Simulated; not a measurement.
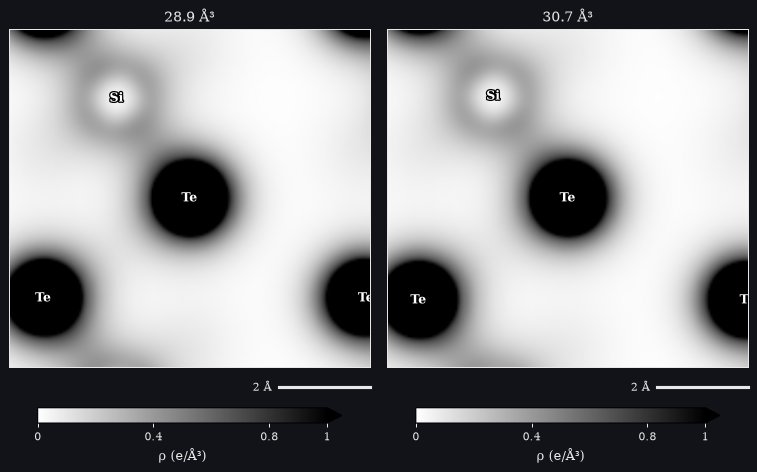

SiTe2. The valence pseudo-density of cells scaled evenly to different volumes (given per atom above each panel), on the (110) plane of each (indices in the axes of the cell below), at one length scale and on one colour scale.

A structure from a database of computed crystals, not necessarily the ambient phase.

Computed with Kohn-Sham DFT of a periodic cell, PBEsol, built-in PAW.

Core electrons are frozen (PAW), and the valence fields are smoothed inside the atomic spheres.

The largest cell:

```xyz
3
Lattice="3.8505 0.0000 0.0000 -1.9252 3.3346 0.0000 0.0000 0.0000 7.1722" Properties=species:S:1:pos:R:3 pbc="T T T"
Te    1.9253    1.1115    1.6252
Te    0.0000    2.2231    5.5471
Si    0.0000    0.0000    0.0000
```

| volume (Å³/atom) | Si–Te contact in the plane (Å) | ρ at its midpoint (e/Å³) | pressure (GPa) | 
| --- | --- | --- | --- |
| 28.93 | 2.700 | 0.427 | −0.5 | 
| 29.52 | 2.718 | ? | ? | 
| 30.70 | 2.754 | 0.394 | −3.4 | 

Q: What values belong in the row with question marks?

A: Over the known rows ln ρ falls by 1.49 per Å of Si–Te distance (the line through the two), which gives 0.416 e/Å³ at 2.718 Å; the calculation gives 0.415 e/Å³. For the pressure, a straight line in volume between the neighbouring rows gives −1.5 GPa; the calculation gives −1.6.

Timing: 3 timed runs behind this (PBEsol single point; inputs of 3 atoms) took 3.1 to 3.4 s of wall time each, on one thread of Intel Xeon at 2.3 GHz. Launch command: `dft run input.yaml --threads 1 --pin off --max-ram 3584MiB --backend cpu --events-out ev --progress --plain --runs-dir out`. The hosts were shared, so the times are rough. The program was a development build.
